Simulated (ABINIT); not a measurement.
## AlRh: optical-spectrum calculation (part 2 of 2)

The same run, continued: AlRh (Pm-3m, 2 atoms in the cell); Kohn-Sham DFT of a periodic cell, LDA, PseudoDojo NC SR LDA v0.4.1 standard, no spin polarisation (ABINIT 10.8.3); cutoff 1088.46 eV, 16×16×16 k-mesh, methfessel-paxton of 0.2 eV. The structure derives from a Materials Project entry.

### Output, continued
```
 cartesian coordinates (angstrom) at end:
    1      1.48866123399158     1.48866123399158     1.48866123399158
    2      0.00000000000000     0.00000000000000     0.00000000000000

 cartesian forces (hartree/bohr) at end:
    1     -0.00000000000000    -0.00000000000000    -0.00000000000000
    2     -0.00000000000000    -0.00000000000000    -0.00000000000000
 frms,max,avg= 0.0000000E+00 0.0000000E+00   0.000E+00  0.000E+00  0.000E+00 h/b

 cartesian forces (eV/Angstrom) at end:
    1     -0.00000000000000    -0.00000000000000    -0.00000000000000
    2     -0.00000000000000    -0.00000000000000    -0.00000000000000
 frms,max,avg= 0.0000000E+00 0.0000000E+00   0.000E+00  0.000E+00  0.000E+00 e/A
 length scales=  1.000000000000  1.000000000000  1.000000000000 bohr
              =  0.529177210544  0.529177210544  0.529177210544 angstroms
 Fermi (or HOMO) energy (hartree) =   0.49997   Average Vxc (hartree)=  -0.47161
 Eigenvalues (hartree) for nkpt= 120  k points:
 kpt#   1, nband= 14, wtk=  0.00195, kpt=  0.0313  0.0313  0.0313 (reduced coord)
  -2.39395   -1.21537   -1.21536   -1.21536    0.10147    0.31575    0.31575    0.43405
   0.43466    0.43466    0.67954    0.67954    0.68115    0.85646
      occupation numbers for kpt#   1
   2.00000    2.00000    2.00000    2.00000    2.00000    2.00000    2.00000    2.00000
   2.00000    2.00000    0.00000    0.00000    0.00000    0.00000
 prteigrs : prtvol=0 or 1, do not print more k-points.

--- !EnergyTerms
iteration_state     : {dtset: 1, }
comment             : Components of total free energy in Hartree
kinetic             :  3.98409836613500E+01
hartree             :  2.88076827049236E+01
xc                  : -2.00687786681676E+01
Ewald energy        : -8.24083459371360E+01
psp_core            :  2.48927829539007E+00
local_psp           : -9.56457153850552E+01
non_local_psp       :  7.21769788025199E+00
internal            : -1.19767197448443E+02
'-kT*entropy'       :  1.07535642530956E-04
total_energy        : -1.19767089912801E+02
total_energy_eV     : -3.25902854317435E+03
band_energy         : -7.90495937300969E+00
...

 Cartesian components of stress tensor (hartree/bohr^3)
  sigma(1 1)=  2.40870184E-04  sigma(3 2)=  0.00000000E+00
  sigma(2 2)=  2.40870184E-04  sigma(3 1)=  0.00000000E+00
  sigma(3 3)=  2.40870184E-04  sigma(2 1)=  0.00000000E+00

-Cartesian components of stress tensor (GPa)         [Pressure= -7.0866E+00 GPa]
- sigma(1 1)=  7.08664548E+00  sigma(3 2)=  0.00000000E+00
- sigma(2 2)=  7.08664548E+00  sigma(3 1)=  0.00000000E+00
- sigma(3 3)=  7.08664548E+00  sigma(2 1)=  0.00000000E+00

================================================================================
== DATASET  2 ==================================================================

--- !DatasetInfo
iteration_state: {dtset: 2, }
dimensions: {natom: 2, nkpt: 120, mband: 20, nsppol: 1, nspinor: 1, nspden: 1, mpw: 2190, }
cutoff_energies: {ecut:  40.0, pawecutdg:  -1.0, }
electrons: {nelect:   2.00000000E+01, charge:   0.00000000E+00, occopt:   6.00000000E+00, tsmear:   7.34986000E-03, }
meta: {optdriver: 0, ionmov: 0, optcell: 0, iscf: -3, paral_kgb: 0, }
...

 mkfilename : getden/=0, take file _DEN from output of DATASET   1.

 Exchange-correlation functional for the present dataset will be:
  LDA: Perdew-Wang 92 LSD fit to Ceperley-Alder data - ixc=7
  J.P.Perdew and Y.Wang, PRB 45, 13244 (1992)

 Real(R)+Recip(G) space primitive vectors, cartesian coordinates (Bohr,Bohr^-1):
 R(1)=  5.6263241  0.0000000  0.0000000  G(1)=  0.1777359  0.0000000  0.0000000
 R(2)=  0.0000000  5.6263241  0.0000000  G(2)=  0.0000000  0.1777359  0.0000000
 R(3)=  0.0000000  0.0000000  5.6263241  G(3)=  0.0000000  0.0000000  0.1777359
 Unit cell volume ucvol=  1.7810423E+02 bohr^3
 Angles (23,13,12)=  9.00000000E+01  9.00000000E+01  9.00000000E+01 degrees

 getcut: wavevector=  0.0000  0.0000  0.0000  ngfft=  36  36  36
         ecut(hartree)=     40.000   => boxcut(ratio)=   2.24741

 getcut : COMMENT -
  Note that boxcut > 2.2 ; recall that boxcut=Gcut(box)/Gcut(sphere) = 2
  is sufficient for exact treatment of convolution.
  Such a large boxcut is a waste : you could raise ecut
  e.g. ecut=   50.508594 Hartrees makes boxcut=2

--------------------------------------------------------------------------------

================================================================================

--- !BeginCycle
iteration_state: {dtset: 2, }
solver: {iscf: -3, nstep: 120, nline: 4, wfoptalg: 0, }
tolerances: {tolwfr: 1.00E-12, }
...

     iter   Etot(hartree)      deltaE(h)  residm     vres2
 Non-SCF case, kpt    1 (  0.03125  0.03125  0.03125), residuals and eigenvalues=
  3.36E-13  5.88E-13  3.26E-13  1.88E-13  2.95E-13  2.53E-13  9.81E-13  8.11E-13
  4.64E-13  6.52E-13  2.56E-13  1.77E-13  1.29E-13  4.79E-13  4.91E-13  7.91E-13
  4.25E-07  3.16E-06  5.81E-06  7.25E-05
 -2.3940E+00 -1.2154E+00 -1.2154E+00 -1.2154E+00  1.0147E-01  3.1575E-01
  3.1575E-01  4.3405E-01  4.3466E-01  4.3466E-01  6.7954E-01  6.7954E-01
  6.8115E-01  8.5646E-01  8.5646E-01  1.0044E+00  1.1972E+00  1.1972E+00
  1.2153E+00  1.2318E+00
 prteigrs : prtvol=0 or 1, do not print more k-points.

--- !ResultsGS
iteration_state: {dtset: 2, }
comment   : Summary of ground state results
lattice_vectors:
- [  5.6263241,   0.0000000,   0.0000000, ]
- [  0.0000000,   5.6263241,   0.0000000, ]
- [  0.0000000,   0.0000000,   5.6263241, ]
lattice_lengths: [   5.62632,    5.62632,    5.62632, ]
lattice_angles: [ 90.000,  90.000,  90.000, ] # degrees, (23, 13, 12)
lattice_volume:   1.7810423E+02
convergence: {deltae:  0.000E+00, res2:  0.000E+00, residm:  1.000E-12, diffor:  0.000E+00, }
etotal    :  -1.19767090E+02
entropy   :   0.00000000E+00
fermie    :   4.99968504E-01
cartesian_stress_tensor: null
pressure_GPa: null
xred      :
- [  5.0000E-01,   5.0000E-01,   5.0000E-01, Rh]
- [  0.0000E+00,   0.0000E+00,   0.0000E+00, Al]
cartesian_forces: null
force_length_stats: {min: null, max: null, mean: null, }
...

 Integrated electronic density in atomic spheres:
 ------------------------------------------------
 Atom  Sphere_radius  Integrated_density
    1        2.00000         14.16202267
    2        2.00000          0.96763840
================================================================================

 ----iterations are completed or convergence reached----

 Mean square residual over all n,k,spin=   47.824E-14; max=  10.000E-13
 reduced coordinates (array xred) for    2 atoms
       0.500000000000      0.500000000000      0.500000000000
       0.000000000000      0.000000000000      0.000000000000

 cartesian coordinates (angstrom) at end:
    1      1.48866123399158     1.48866123399158     1.48866123399158
    2      0.00000000000000     0.00000000000000     0.00000000000000
 length scales=  1.000000000000  1.000000000000  1.000000000000 bohr
              =  0.529177210544  0.529177210544  0.529177210544 angstroms
 Eigenvalues (hartree) for nkpt= 120  k points:
 kpt#   1, nband= 20, wtk=  0.00195, kpt=  0.0313  0.0313  0.0313 (reduced coord)
  -2.39395   -1.21537   -1.21536   -1.21536    0.10147    0.31575    0.31575    0.43405
   0.43466    0.43466    0.67954    0.67954    0.68115    0.85646    0.85646    1.00439
   1.19723    1.19723    1.21534    1.23183
      occupation numbers for kpt#   1
   2.00000    2.00000    2.00000    2.00000    2.00000    2.00000    2.00000    2.00000
   2.00000    2.00000    0.00000    0.00000    0.00000    0.00000    0.00000    0.00000
   0.00000    0.00000    0.00000    0.00000
 prteigrs : prtvol=0 or 1, do not print more k-points.

--- !EnergyTerms
iteration_state     : {dtset: 2, }
comment             : Components of total free energy in Hartree
kinetic             :  3.98409834380183E+01
hartree             :  2.88076827049236E+01
xc                  : -2.00687786681676E+01
Ewald energy        : -8.24083459371360E+01
psp_core            :  2.48927829539007E+00
local_psp           : -9.56457153850552E+01
non_local_psp       :  7.21769787295765E+00
internal            : -1.19767197679069E+02
'-kT*entropy'       :  1.07535639989502E-04
total_energy        : -1.19767090143429E+02
...

--- !EnergyTermsDC
iteration_state     : {dtset: 2, }
comment             : '"Double-counting" decomposition of free energy'
band_energy         : -7.90495997423935E+00
Ewald energy        : -8.24083459371360E+01
psp_core            :  2.48927829539007E+00
xc_dc               : -3.19431698324511E+01
internal            : -1.19767197448436E+02
'-kT*entropy'       :  1.07535639989502E-04
total_energy_dc     : -1.19767089912796E+02
...

================================================================================
== DATASET  3 ==================================================================

--- !DatasetInfo
iteration_state: {dtset: 3, }
dimensions: {natom: 2, nkpt: 120, mband: 16, nsppol: 1, nspinor: 1, nspden: 1, mpw: 2190, }
cutoff_energies: {ecut:  40.0, pawecutdg:  -1.0, }
electrons: {nelect:   2.00000000E+01, charge:   0.00000000E+00, occopt:   6.00000000E+00, tsmear:   7.34986000E-03, }
meta: {optdriver: 8, wfk_task: 7, }
...

 mkfilename : getwfk/=0, take file _WFK from output of DATASET   2.

 Exchange-correlation functional for the present dataset will be:
  LDA: Perdew-Wang 92 LSD fit to Ceperley-Alder data - ixc=7
  J.P.Perdew and Y.Wang, PRB 45, 13244 (1992)

--------------------------------------------------------------------------------

 Computation of velocity matrix elements (DDK)

 Parameters extracted from the Abinit header:
    ecut:     40.0
    nkpt:    4096
    mband:   20
    nsppol:  1
    nspinor: 1
    useylm:  0
    inclvkb: 2
    bmin: 1, bmax: 20
    Computing diagonal and off-diagonal matrix elements
    Between band index bmin: 1, bmax: 20

== END DATASET(S) ==============================================================
================================================================================

 -outvars: echo values of variables after computation  --------
            acell      1.0000000000E+00  1.0000000000E+00  1.0000000000E+00 Bohr
           etotal1    -1.1976708991E+02
           etotal2    -1.1976708991E+02
           etotal3     0.0000000000E+00
            fcart1    -0.0000000000E+00 -0.0000000000E+00 -0.0000000000E+00
                      -0.0000000000E+00 -0.0000000000E+00 -0.0000000000E+00
            fcart3     0.0000000000E+00  0.0000000000E+00  0.0000000000E+00
                       0.0000000000E+00  0.0000000000E+00  0.0000000000E+00
            rprim      5.6263240530E+00  0.0000000000E+00  0.0000000000E+00
                       0.0000000000E+00  5.6263240530E+00  0.0000000000E+00
                       0.0000000000E+00  0.0000000000E+00  5.6263240530E+00
           strten1     2.4087018403E-04  2.4087018403E-04  2.4087018403E-04
                       0.0000000000E+00  0.0000000000E+00  0.0000000000E+00
           strten3     0.0000000000E+00  0.0000000000E+00  0.0000000000E+00
                       0.0000000000E+00  0.0000000000E+00  0.0000000000E+00
           xangst      1.4886612340E+00  1.4886612340E+00  1.4886612340E+00
                       0.0000000000E+00  0.0000000000E+00  0.0000000000E+00
             xred      5.0000000000E-01  5.0000000000E-01  5.0000000000E-01
                       0.0000000000E+00  0.0000000000E+00  0.0000000000E+00
 Calculation completed.
```

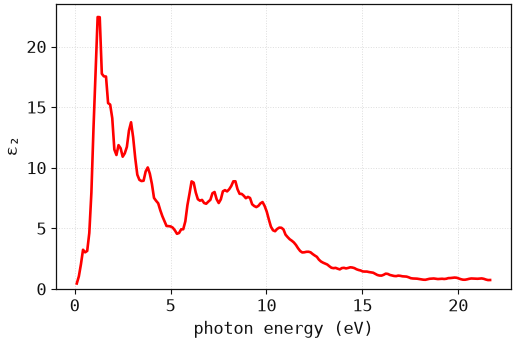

**Figure 1.** Imaginary part of the dielectric function (first component that the program prints). The highest peak, 22.4, lies at 1.20 eV.

This output came from the following input.

### The input
```
# Datasets
ndtset 3

# Pseudopotentials
pp_dirpath "./"
pseudos "Rh.upf, Al.upf"

# Structure
acell 3*1.0
rprim
     5.6263240530     0.0000000000     0.0000000000
     0.0000000000     5.6263240530     0.0000000000
     0.0000000000     0.0000000000     5.6263240530
ntypat 2
znucl 45 13
natom 2
typat 1 2
xred
            1/2            1/2            1/2
            0.0            0.0            0.0

# Plane-wave basis
ecut 40.0

# k points
ngkpt 16 16 16
nshiftk 1
shiftk 0.5 0.5 0.5
istwfk *1

# Exchange and correlation
ixc 7

# Bands and occupations
occopt 6
tsmear 0.00734986

# SCF cycle
nstep 80

# Output
iomode 3
prteig 0
prtebands 0

# Dataset 1: ground state
nband1 14
tolvrs1 1.0e-12
prtden1 1
prtwf1 0
kptopt1 1

# Dataset 2: empty bands at fixed density
iscf2 -3
getden2 1
nband2 20
nbdbuf2 4
tolwfr2 1.0e-12
nstep2 120
prtden2 0
kptopt2 1

# Dataset 3: wave functions and velocity matrix elements in the full zone
optdriver3 8
wfk_task3 "wfk_optics_fullbz"
getwfk3 2
nband3 16
kptopt3 1
prtevk3 1
inclvkb3 2
```

### File optic.abi
```
&FILES
 ddkfile_1 = 'runo_DS3_1_EVK.nc',
 ddkfile_2 = 'runo_DS3_2_EVK.nc',
 ddkfile_3 = 'runo_DS3_3_EVK.nc',
 wfkfile = 'runo_DS3_WFK.nc'
/
&PARAMETERS
 broadening = 0.005512,
 domega = 0.002,
 maxomega = 0.8,
 scissor = 0.000000,
 tolerance = 0.002
/
&COMPUTATIONS
 num_lin_comp = 1,
 lin_comp = 11,
 num_nonlin_comp = 0
/
```

Run as:
```bash
abinit run.abi > log 2>&1
optic optic.abi > optic.log 2>&1
```

### Summary

```csv
quantity,value
outcome,converged
space group (tolerance 0.01 Å),Pm-3m (221)
electrons treated,20
free energy,−3259.0285 eV
Fermi energy of the self-consistent step,13.605 eV
pressure,−7.09 GPa
largest force (length of the vector),under 0.001 eV/Å
hardware,"1 thread of Intel Xeon @ 2.50GHz (Skylake/Cascade Lake), 189 GiB of memory available, shared host"
```

### Remarks

Points of doubt noted for this run: cutoff too low for stress; no intraband term. The cell is under a tension of 7.1 GPa at this level, so it is not at its volume of zero pressure.
